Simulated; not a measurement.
**Run report: AlO2, single-point calculation**

The run: single-point calculation of AlO2 (Cmcm, 6 atoms in the cell). Method and program: DFT, PBE, dispersion d3bj, plane waves, PAW, spin-polarised.

The structure derives from a Materials Project entry. Some settings of this run were made unusual or wrong on purpose.

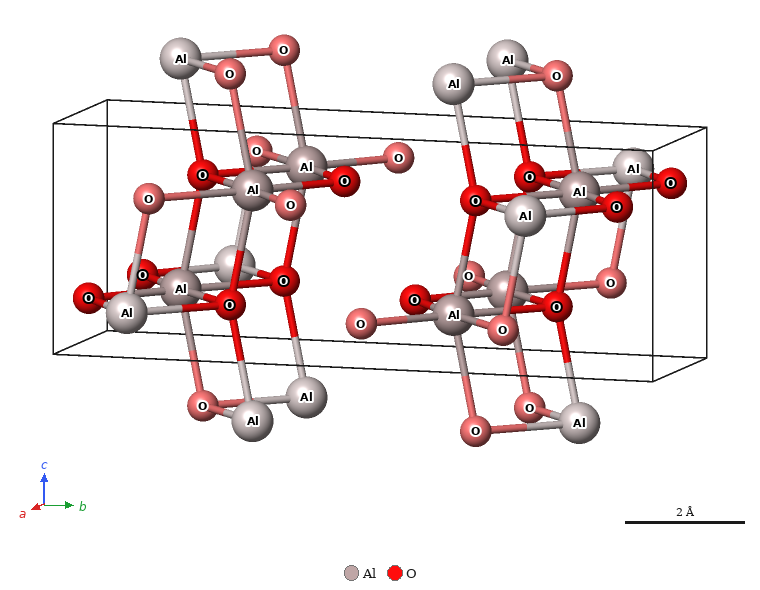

Fig. 1: The structure as given in the input (ball-and-stick view of the cell 2 times as large as that of the calculation, set on its symmetry axes, seen slightly off an axis; neighbours outside the cell are drawn fainter). Near neighbours in the crystal (not all of them lie inside the picture): Al has 6 O at 1.87 to 2.00 Å; O has 4 Al at 2.00 Å; O has 2 Al at 1.87 Å.

What the run reported

```csv
quantity,value
outcome,converged
space group (tolerance 0.01 Å),Cmcm (63)
electrons treated,30
free energy,−3350.0754 eV
Fermi energy,5.661 eV
gap on the k-point mesh,none (metallic)
net moment of the cell,0.00 μB
integrated absolute moment,0.00 μB
pressure,−9.24 GPa
largest force (length of the vector),0.776 eV/Å
hardware,"2 threads of Intel Xeon (Granite Rapids), 176 GiB of memory available, shared host"
wall time,53 s (CPU time 94 s)
peak memory,1.4 GiB
```

What went wrong

This input holds a deliberate fault: a smearing of electronvolts (`scf.occupations`). So wide a smearing fills empty bands and washes out gaps and moments. The run converged all the same; its numbers are those of the faulty input and shouldn't be used. The program warns: starting moments were lost or changed.

The input
```yaml
crystal:
  lattice:
    - [1.4782141285, -5.3062068842, 0.0]
    - [1.4782141285, 5.3062068842, 0.0]
    - [0.0, 0.0, 3.926162937]
  atoms:
    - { symbol: Al, position: [0.3323727374, 0.6676272626, 0.25] }
    - { symbol: Al, position: [0.6676272626, 0.3323727374, 0.75] }
    - { symbol: O, position: [0.7047888594, 0.2952111406, 0.25] }
    - { symbol: O, position: [0.2952111406, 0.7047888594, 0.75] }
    - { symbol: O, position: [0.9409365801, 0.0590634199, 0.25], spin: 0.8 }
    - { symbol: O, position: [0.0590634199, 0.9409365801, 0.75], spin: 0.8 }
basis:
  ecutwfc: 420
kpoints:
  mp_grid: { grid: [16, 16, 14] }
hamiltonian:
  xc: pbe
  dispersion: d3bj
scf:
  occupations: { method: gaussian, width: 2.0 }
  max_iter: 50
output:
  forces: true
  eigenvalues: true
  stress: true
magnetization:
  spin_polarized: true
```

Run as:
```bash
dft run input.yaml --threads 2 --pin off --max-ram 5120MiB --backend cpu --events-out ev --progress --plain --runs-dir out
```

Log
```
band count auto-derived: 27 (N_el = 30.0; filled up to band 15; 22 by the electrons, moments and atoms)
Engine: dft, x86_64-unknown-linux-gnu
Pseudopotentials: kind: paw
Pseudopotential: Al, paw, valence charge 3, recommended cutoff 420 eV (normal), Al.paw
Pseudopotential: O, paw, valence charge 6, recommended cutoff 420 eV (normal), O.paw
Functional definition: PBE
  parameter kappa = 0.804
  parameter beta = 0.06672455060314922
  exchange = pbe_x(kappa = kappa, mu = beta*pi^2/3)
  correlation = pbe_c(beta = beta)
Crystal: 6 atoms, lattice volume = 61.591 Å³
Basis set: ecut = 420 eV, 1213 PW (Γ), exchange–correlation on 80×80×54 points (8 copies of the dense FFT grid, shifted against one another)
Bands: 27, of which v1, the nominal top of the filled ones, is band 15 counted from 1 (14 counted from 0)
Symmetry: 8 space group operations
Space group: Cmcm (ITA 63), of the structure as read, at distance tolerance 3.9e-5 Å
Magnetic group: BNS 63.457 (UNI 555), of the structure as read, at distance tolerance 3.9e-5 Å
k-points: 584 of 3584
Non-local potential: Al, projectors of the file, l = 0: 2, l = 1: 2, l = 2: 1
Non-local potential: O, projectors of the file, l = 0: 2, l = 1: 2, l = 2: 1
PAW form: soft (Blöchl's): semilocal exchange-correlation on the pseudo side does not see the compensation charge
PAW one-centre angular grid: Al, 110 points (default); XC on 64 Gauss nodes
PAW one-centre angular grid: O, 110 points (default); XC on 64 Gauss nodes
Initial density: superposition of atomic densities (chi_scale 0.1, normalization cell, long waves kept (reshape's long-wave potential 0.12 eV rms))
Starting moments: Σ|m| = 1.6 μB on 2 of 6 sites
Initial wavefunctions: pseudopotential atomic-orbital guess
Functional: x = pbe(κ = 0.804, μ = 0.2195149727645171), c = pbe(β = 0.06672455060314922)
SCF iter   1: F=—  HF=-3351.356621 eV  |F-HF|=—  |Δ(HF+E_count)|=         —  Δρ=5.77e-2 (↑5.04e-2 ↓5.77e-2)  dr2=6.50e0  dr2_m=2.52e-1  M=0.762 μB ∫|m|=0.809 μB  β_m=0.30  ethr=3.10e-3  ⟨swp⟩=5.3  Hψ=145221  notcnv=0
preconditioner: auto → Kerker (q_TF=auto, 2.420 Å⁻¹)  [metal: Δε(μ)=0.002 eV  Ē_g=18.743 eV  σ=2.000 eV  W_gap=0.00  n_scr=14 (ndim 8)  ℏωp=25.9 eV  f_vac=0.000  D(μ)=1.57/eV (n_scr^D=8)]
spin=Collinear: Kerker preconditioning applied to the charge; magnetization (m = ρ↑ − ρ↓) channel mixes plain (no charge-response kernel on spin).
SCF iter   2: F=—  HF=-3350.330999 eV  |F-HF|=—  |Δ(HF+E_count)|=    1.03e0  Δρ=3.69e-2 (↑2.62e-2 ↓3.69e-2)  dr2=1.84e0  dr2_m=1.96e-1  M=0.634 μB ∫|m|=0.684 μB  β_m=0.30  ethr=3.10e-3  ⟨swp⟩=2.5  Hψ=58046  notcnv=0
spin-set hold released at iteration 2 (site moments show no strong build): the magnetisation degrees of freedom join the quasi-Newton model from the next iteration; the mixer history was kept
SCF iter   3: F=—  HF=-3350.009513 eV  |F-HF|=—  |Δ(HF+E_count)|=   3.21e-1  Δρ=2.45e-2 (↑1.88e-2 ↓2.45e-2)  dr2=3.80e-1  dr2_m=1.52e-1  M=0.527 μB ∫|m|=0.578 μB  β_m=0.30  ethr=3.10e-3  ⟨swp⟩=2.8  Hψ=49180  notcnv=0
SCF iter   4: F=—  HF=-3350.009769 eV  |F-HF|=—  |Δ(HF+E_count)|=   2.56e-4  Δρ=1.78e-2 (↑1.78e-2 ↓9.61e-3)  dr2=1.17e-1  dr2_m=8.94e-2  M=0.421 μB ∫|m|=0.463 μB  β_m=0.61  ethr=1.27e-3  ⟨swp⟩=2.3  Hψ=55886  notcnv=0
SCF iter   5: F=—  HF=-3350.084333 eV  |F-HF|=—  |Δ(HF+E_count)|=   7.46e-2  Δρ=1.25e-2 (↑5.21e-3 ↓1.25e-2)  dr2=1.79e-1  dr2_m=1.60e-2  M=0.194 μB ∫|m|=0.220 μB  β_m=0.70  ethr=3.91e-4  ⟨swp⟩=2.0  Hψ=43877  notcnv=0
SCF iter   6: F=—  HF=-3350.067760 eV  |F-HF|=—  |Δ(HF+E_count)|=   1.66e-2  Δρ=4.79e-3 (↑4.79e-3 ↓3.38e-3)  dr2=4.93e-3  dr2_m=8.30e-3  M=0.145 μB ∫|m|=0.164 μB  β_m=0.85  ethr=3.91e-4  ⟨swp⟩=1.6  Hψ=46612  notcnv=0
SCF iter   7: F=—  HF=-3350.074804 eV  |F-HF|=—  |Δ(HF+E_count)|=   7.04e-3  Δρ=1.13e-3 (↑1.00e-3 ↓1.13e-3)  dr2=2.99e-4  dr2_m=5.80e-4  M=0.039 μB ∫|m|=0.045 μB  β_m=0.92  ethr=1.64e-5  ⟨swp⟩=2.0  Hψ=47159  notcnv=0
SCF iter   8: F=—  HF=-3350.075379 eV  |F-HF|=—  |Δ(HF+E_count)|=   5.75e-4  Δρ=2.04e-4 (↑1.59e-4 ↓2.04e-4)  dr2=2.22e-5  dr2_m=1.63e-5  M=0.006 μB ∫|m|=0.007 μB  β_m=0.96  ethr=9.96e-7  ⟨swp⟩=2.0  Hψ=47958  notcnv=0
SCF iter   9: F=—  HF=-3350.075399 eV  |F-HF|=—  |Δ(HF+E_count)|=   2.00e-5  Δρ=4.18e-5 (↑2.92e-5 ↓4.18e-5)  dr2=6.18e-6  dr2_m=2.91e-7  M=0.001 μB ∫|m|=0.001 μB  β_m=0.98  ethr=7.38e-8  ⟨swp⟩=2.0  Hψ=45966  notcnv=0
SCF iter  10: F=—  HF=-3350.075400 eV  |F-HF|=—  |Δ(HF+E_count)|=   2.02e-7  Δρ=1.55e-5 (↑9.38e-6 ↓1.55e-5)  dr2=7.48e-7  dr2_m=2.03e-8  M=0.000 μB ∫|m|=0.000 μB  β_m=0.99  ethr=2.06e-8  ⟨swp⟩=2.1  Hψ=46007  notcnv=0
SCF iter  11: F=—  HF=-3350.075400 eV  |F-HF|=—  |Δ(HF+E_count)|=   5.46e-8  Δρ=2.54e-6 (↑2.31e-6 ↓2.54e-6)  dr2=1.06e-8  dr2_m=1.08e-9  M=-0.000 μB ∫|m|=0.000 μB  β_m=1.00  ethr=3.33e-10  ⟨swp⟩=8.3  Hψ=145451  notcnv=0
SCF iter  12: F=—  HF=-3350.075400 eV  |F-HF|=—  |Δ(HF+E_count)|=   7.72e-9  Δρ=1.56e-6 (↑1.56e-6 ↓1.33e-6)  dr2=4.17e-9  dr2_m=8.12e-11  M=0.000 μB ∫|m|=0.000 μB  β_m=0.89  ethr=3.53e-11  ⟨swp⟩=3.0  Hψ=69730  notcnv=0
SCF iter  13: F=-3350.075400 eV  HF=-3350.075400 eV  |F-HF|=1.86e-10  |Δ(HF+E_count)|=  4.91e-11  Δρ=3.83e-7 (↑2.77e-7 ↓3.83e-7)  dr2=2.34e-10  dr2_m=1.34e-11  M=0.000 μB ∫|m|=0.000 μB  ethr=1.39e-11  ⟨swp⟩=2.7  Hψ=57414  notcnv=0
SCF 1 converged in 13 iterations: F = -3350.075400 eV  dr2 = 2.34e-10
  greatest PAW one-centre occupation: 0.874 electrons in one spin orbital (limit 2), on the O atom at site 5 (counted from 0), in its partial waves of l = 0
```

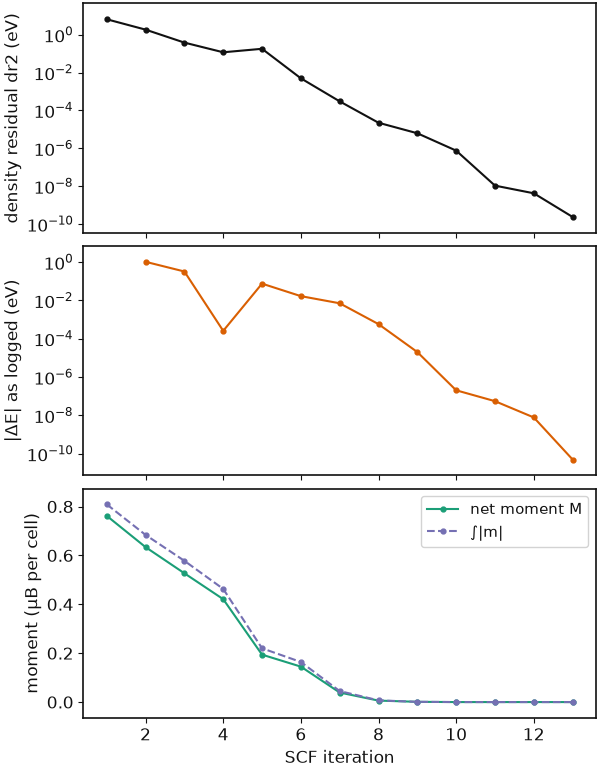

Fig. 2: Convergence of the self-consistent field: density residual dr2, size of the energy change and magnetic moment against the SCF iteration. The residual falls almost steadily, with no more than small rises. The net moment goes from 0.8 to 0.0 μB per cell, and ∫|m| falls to zero.

```
WARN: the starting moments were not kept: the SCF closed with an absolute magnetisation of 5.2e-6 μB, where they sum to 1.6 μB in size (2 sites). That is at most 0.1 of that sum. Measured as dr2_m measures the in/out step, that magnetisation stands 7.5e-12 eV from none, at or under the dr2_threshold of 1.0e-7 eV: it is no larger than a step whose dr2_m would equal this threshold. The system may hold no moment; this SCF shows only that its start led to no more than that. To try another start: raise the starting moments (crystal.atoms[].spin, magnetization.per_species, magnetization.initial_magnetization, or on a non-collinear deck that types none of these the spinor_matrix: blocks that start its atoms; where the total moment is fixed, keep their sum and leave initial_magnetization as it is; typed ones take the place of any that the run laid by itself, positive ones on a crystal's lanthanoids without a Hubbard term where scf.initial_density.shell_occupations: [] is typed) or, if the notice of its spin-set hold's release reads "site moments contracting" or "site moments show no strong build", lengthen the hold (scf.mixing.spin_hold: { on: { confirm: 4 } }). Each may lead to a state that holds a moment. A second SCF, from the converged charge density, with the starting moments and any scf.initial_density.shell_occupations laid on it anew, would have followed, and was not run: the deck does not ask for one (magnetization.retry_lost_moments is false, the default). To let it run, set magnetization.retry_lost_moments: true and run the deck again, where that key's refused combinations let it; where memory then withholds it, that run's warning says so.
SCF converged after 13 iterations
Magnetization: 0.0000 μB (15.0000 up, 15.0000 down)
Absolute magnetization: 0.0000 μB (∫|ρ↑−ρ↓|, with the PAW one-centre terms)
Spin contamination: 0.0000 ħ² per cell (⟨S²⟩ above its minimum at these occupations)
Per-site moments (μB) at R_I (Å): [(-3.004609061968694e-8, 0.773094519478602), (-3.004609058274941e-8, 0.773094519478602), (8.102210725258366e-7, 0.8259502543427696), (8.102210725096517e-7, 0.8259502543427696), (1.1028242795113503e-6, 0.773094519478602), (1.1028242794737251e-6, 0.773094519478602)]
Free energy (F): -3350.075400 eV
Harris-Foulkes:  -3350.075400 eV  (|F-HF|=1.86e-10)
Internal energy: -3346.505997 eV  (E = F + TS)
E sigma→0 (E₀):  -3348.290698 eV
Entropy (-TS):   -3.569402 eV (-594.900 meV/atom)
Fermi energy:    5.660834 eV
--- Per-component energies (eV) ---
  E_band       = -45.844455
  E_kinetic    = 749.038174
  E_local      = -1443.976626  (includes V_loc(G=0)·N_el)
  E_nonlocal   = 210.429419
  E_hartree    = 510.459751
  E_xc         = -374.188596
  E_vxc        = -434.025664  (∫ρ·V_xc dr)
  E_paw        = -1565.332760  (= ΣΔE_a)
  E_vpaw       = -148.238725  (= ΣTr[D̂ρ^β])
  E_aug_tail   = 0.009721  (compensation charges beyond the density's cutoff)
  E_ewald      = -1431.939908
  E_disp       = -1.005171  (pairwise vdW)
  E_smearing   = -3.569402  (= −TS)
  E_closure    = 0.000000  (closes the sum)
  Σ components = -3350.075400   (vs F -3350.075400, Δ=0.00e0)
--- Forces (eV/Å), atoms counted from 1 ---
  atom   1  Al     0.00000000    -0.41117379     0.00000000
  atom   2  Al     0.00000000     0.41117379     0.00000000
  atom   3  O      0.00000000    -0.32128522     0.00000000
  atom   4  O      0.00000000     0.32128522     0.00000000
  atom   5  O      0.00000000     0.77567683     0.00000000
  atom   6  O      0.00000000    -0.77567683     0.00000000
  max |Σ_I F_I| component: 1.11e-16 eV/Å
--- Stress (GPa, compression-positive) ---
      -10.643942       0.000000       0.000000
        0.000000      -4.306277       0.000000
        0.000000       0.000000     -12.779526
  P = ⅓ Tr σ = -9.2432 GPa (-92.432 kbar)
--- Band table (eV; the first three rows and the last of 1168) ---
  k-point 0 ↑: bands = ["-14.0512", "-11.8971", "-11.6248", "-11.3105", "-0.9178", "0.5395", "1.2580", "2.0925", "2.8154", "2.9104", "2.9804", "3.7754", "3.9047", "4.1964", "5.1811", "5.3992", "10.4214", "13.0673", "14.6884", "15.7858", "17.5397", "18.2964", "18.9158", "20.1707", "20.4358", "20.4759", "20.7783"]
  k-point 1 ↑: bands = ["-14.0256", "-11.8880", "-11.6569", "-11.3210", "-0.8944", "0.5089", "1.1443", "2.1146", "2.9075", "2.9795", "2.9915", "3.7892", "3.8934", "4.1645", "5.1694", "5.3259", "10.5419", "13.1258", "14.6365", "15.7101", "17.5821", "18.2356", "18.7951", "20.0796", "20.4711", "20.5242", "20.8198"]
  k-point 2 ↑: bands = ["-13.9495", "-11.8612", "-11.7559", "-11.3463", "-0.8371", "0.4588", "0.8698", "2.1793", "3.0238", "3.1016", "3.1487", "3.8265", "3.8595", "4.0718", "5.1352", "5.1559", "10.8728", "13.2919", "14.4986", "15.4994", "17.6957", "17.9950", "18.6921", "20.0261", "20.2060", "20.6497", "21.4782"]
  k-point 583 ↓: bands = ["-12.8530", "-12.8530", "-11.7057", "-11.7057", "-0.0924", "-0.0924", "2.0305", "2.0305", "2.8469", "2.8469", "2.9399", "2.9399", "3.5555", "3.5555", "5.4287", "5.4287", "13.8042", "13.8042", "14.1680", "14.1680", "18.2241", "18.2241", "18.7370", "18.7370", "20.0311", "20.0311", "20.1276"]
```
